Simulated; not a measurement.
Input

```
crystal:
  lattice:
    - [4.82971329, 0.0, 0.0]
    - [-2.414856645, 4.1826544022, 0.0]
    - [0.0, 0.0, 7.98288813]
  atoms:
    - { symbol: Sr, position: [0.0, 0.0, 0.0] }
    - { symbol: Mg, position: [0.66666667, 0.33333333, 0.37504416] }
    - { symbol: Mg, position: [0.33333333, 0.66666667, 0.62495584] }
    - { symbol: Bi, position: [0.66666667, 0.33333333, 0.74673486] }
    - { symbol: Bi, position: [0.33333333, 0.66666667, 0.25326514] }
basis:
  ecutwfc: 420
  fft_grid_basis: typed
kpoints:
  mp_grid: { grid: [9, 9, 4] }
hamiltonian:
  xc: pbe
  pseudopotentials: { kind: paw }
scf:
  occupations: { method: gaussian, width: 0.05 }
  n_extra_bands: 6
output:
  forces: true
  stress: false
  eigenvalues: true
  bader: false
  write_density: false
  volumetric_format: npy
  band_densities:
    - { e_range: [-0.84, -0.23] }
    - { e_range: [0.23, 0.84] }
    - { e_range: [-4.2, -2.87] }
    - { e_range: [-2.87, -1.56] }
    - { e_range: [-4.21, -0.21] }
    - { e_range: [-11.03, -10.23] }
    - { e_range: [-18.07, -17.94] }
  dos:
    e_range: [-30, 8]
    de: 0.02
    method: { smearing: { sigma: 0.03, scheme: gaussian } }
    projected: { site_lists: { Bi: [Bi], Mg: [Mg], Sr: [Sr] } }
checkpoint:
  read: start.run
  write: ck
  compress: false
  write_wavefunctions: false
  write_every: 100000
```

Command:

```sh
dft run input.yaml --threads 2 --pin off --max-ram 4096MiB --backend cpu --events-out ev --progress --plain --runs-dir out
```

The picture shows the conventional cell (a = 4.83 Å, b = 4.83 Å, c = 7.98 Å, α = 90.00°, β = 90.00°, γ = 120.00°).

Space group P-3m1. Spin-orbit coupling, left out here, splits and shifts the levels of such heavy elements, by tenths of an eV up to several eV. The cell comes from a database of computed structures, not from a measurement.

Method: DFT PBE, scalar-relativistic, plane waves, PAW.

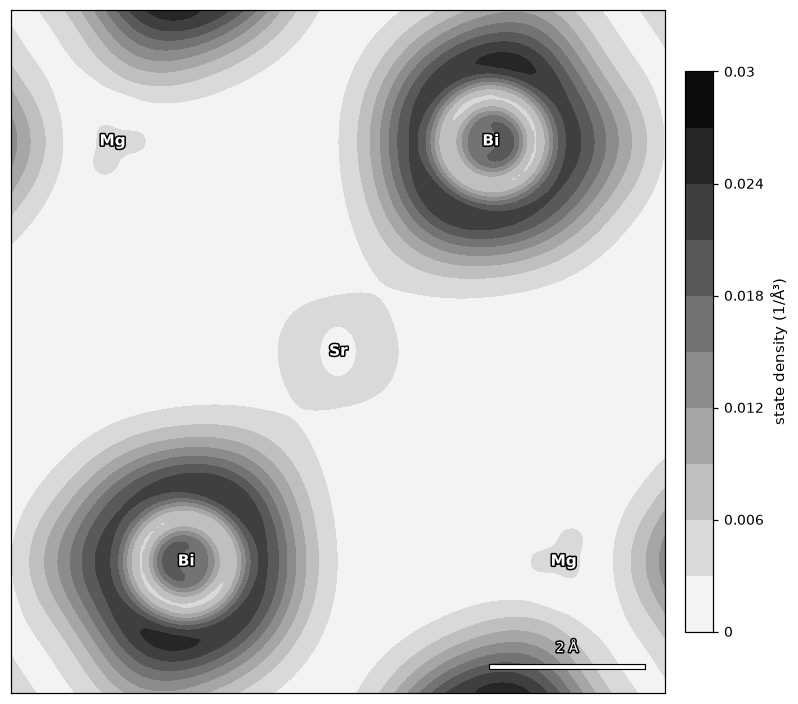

SrMg₂Bi₂. Density of the Kohn–Sham states from −0.6 to 0.0 eV about the valence-band maximum (the top of the valence band), scaled to one electron a cell: a map on the (110) plane of the conventional cell.

Core electrons are frozen (PAW), so the fields are smoothed inside the atomic spheres.

**Describe these states.**

Löwdin projections on the PAW files' atomic orbitals give Bi 6p (over 95 %).
In space (atomic cells sized by Bader volumes) the density divides as Bi about 90 %, Sr little and Mg little.

Run time: 14 s on 2 threads of Arm Neoverse N1, with other jobs on the host, peak memory 0.51 GiB.
